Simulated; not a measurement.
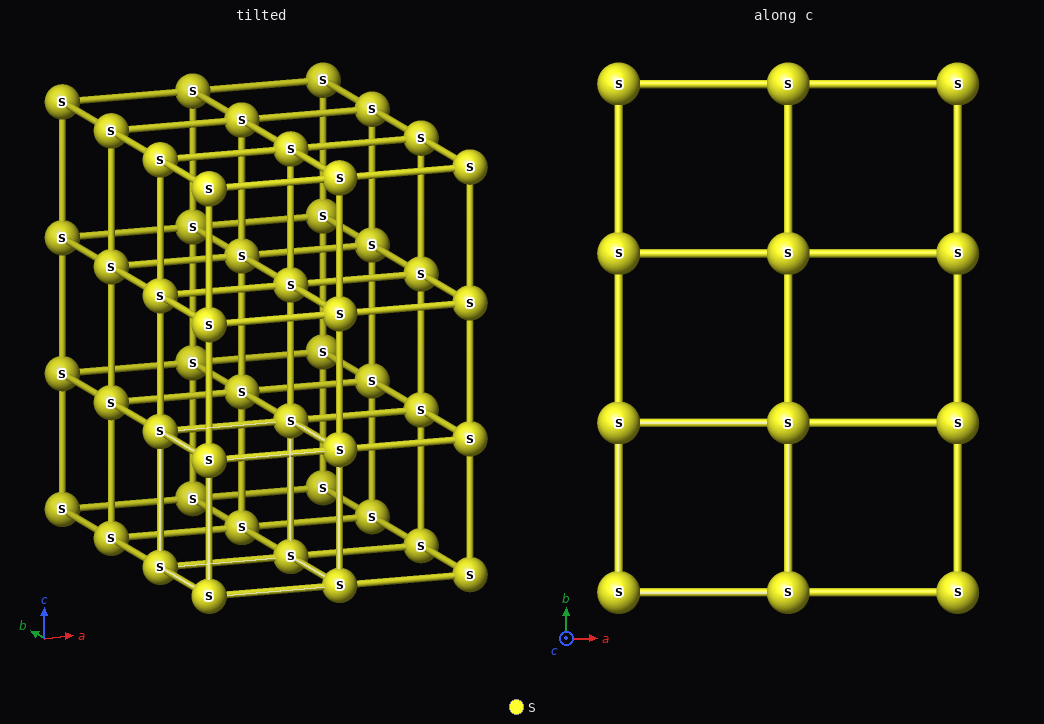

Ball-and-stick drawing of the structure, looking slightly off an axis and along the c axis. The structure is repeated 2×3×3 times; solid lines mark one conventional unit cell. Cell: a = 2.577 Å, b = 2.577 Å, c = 2.577 Å, α = 90.00°, β = 90.00°, γ = 90.00°.

State composition, symmetry and coordination.

The element is sulfur. Its lattice is primitive cubic, its space group Pm-3m (No. 221). It adopts the structure known as simple cubic (α-Po type). The cell holds one atom. Each S atom is coordinated by six S in an octahedral arrangement at about 2.6 Å. The bonds build a three-dimensional framework.

Origin of the cell: a structure listed in the Materials Project, with elements exchanged, so it need not be a known form of the compound. The cell was then strained or its atoms displaced on purpose. A calculation with the program used it as input.

The PBE single point behind this took 4.2 s of wall time on one thread (processor not recorded). Command: `dft run input.yaml --threads 1 --pin off --max-ram 1331MiB --backend cpu --events-out ev --progress --plain --runs-dir out`. The program was a development build.
